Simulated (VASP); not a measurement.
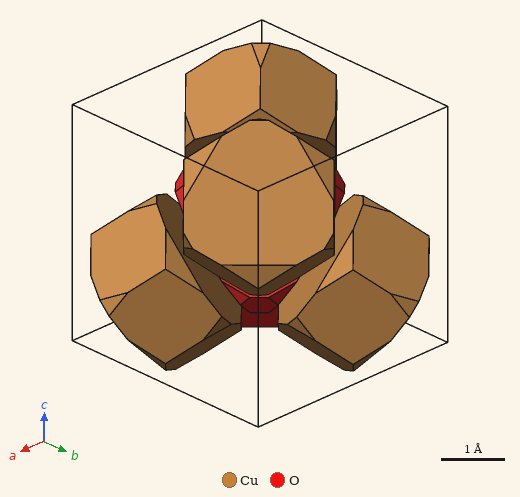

Computed Voronoi cells of the atoms in the unit cell of Cu2O (space group Pn-3m (No. 224), a = 4.262 Å, b = 4.262 Å, c = 4.262 Å, α = 90.00°, β = 90.00°, γ = 90.00°), coloured by the element inside, shrunk a little to part them. Source: the end point of a relaxation with VASP Kohn-Sham DFT of a periodic cell, PBE with D4, VASP PAW PBE potentials, recommended in VASP.

```tsv
site	Wyckoff	x	y	z
Cu	4c	0.2500	0.7500	0.2500
O	2a	0.0000	0.0000	0.0000
```

### Rank the elements by the mean volume of their Voronoi cells.

Cu: 14.3 Å³ per atom, 74 % of the volume; O: 10.1 Å³ per atom, 26 % of the volume. The partition uses no radii, so it reflects positions alone and not ionic sizes.

Timing: the PBE+D4 cell relaxation behind this (6 atoms in its input) took 2.4 min of wall time on one MPI rank of Intel Xeon Platinum 8488C (Sapphire Rapids). The host was shared with other jobs.
